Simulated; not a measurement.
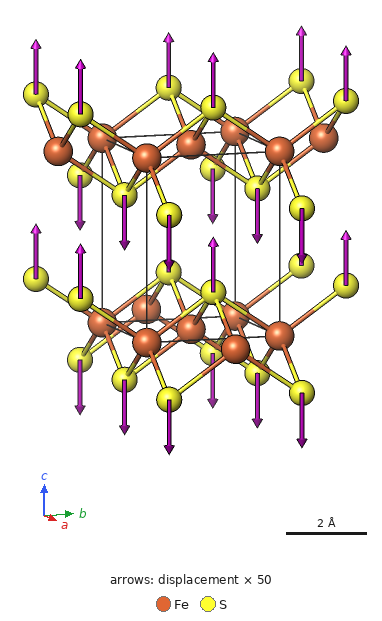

This is a relaxation of crystalline FeS (set up in P4/nmm). The starting structure is drawn; purple arrows show the displacements (the part carried along by the change of the cell is left out), 50 times their true length.

Style: ball-and-stick. Shown: the cell of the calculation, slightly off an axis.

Case: volume × 0.94, shape and atoms relaxed.

Theory: DFT PBE+D3(BJ), scalar-relativistic, plane waves, PAW. Settings: plane-wave cutoff 420 eV; k-point mesh 12 × 12 × 10; occupations gaussian; smearing width 0.1 eV; no spin polarisation; cell relaxed at fixed volume; force threshold 0.01 eV/Å; at most 30 steps.

### Atoms of which element are displaced furthest, and by how much?

Sulfur: up to 0.028 Å, against 0.000 Å for iron.

### What did the optimiser do to the structure, and how much energy did it gain?

The largest moves relative to the cell, 0.028 Å, are those of S atoms. Fe stays in place. The drawn cell changes at constant volume: a = b 3.520 → 3.549 Å (+0.8 %), c 4.693 → 4.617 Å (−1.6 %). Among the contacts that change: Fe–Fe 2.489 → 2.509 Å, Fe–S 2.129 → 2.146 Å. The space group stays P4/nmm (No. 129). After 2 accepted moves (3 points after the start) the energy has fallen by 5.1 meV per atom. The largest force component goes from 0.51 to 0.00055 eV/Å. The pressure goes from 6.62 to 3.13 GPa. At 1 point the geometry stayed and the basis and grid were re-selected for the new cell (energy shift of less than 0.05 meV per atom at most each time). Cost: 31 s on 1 thread of Intel(R) Xeon(R) Platinum 8559C (Emerald Rapids), on a shared host, peak memory 0.55 GiB.
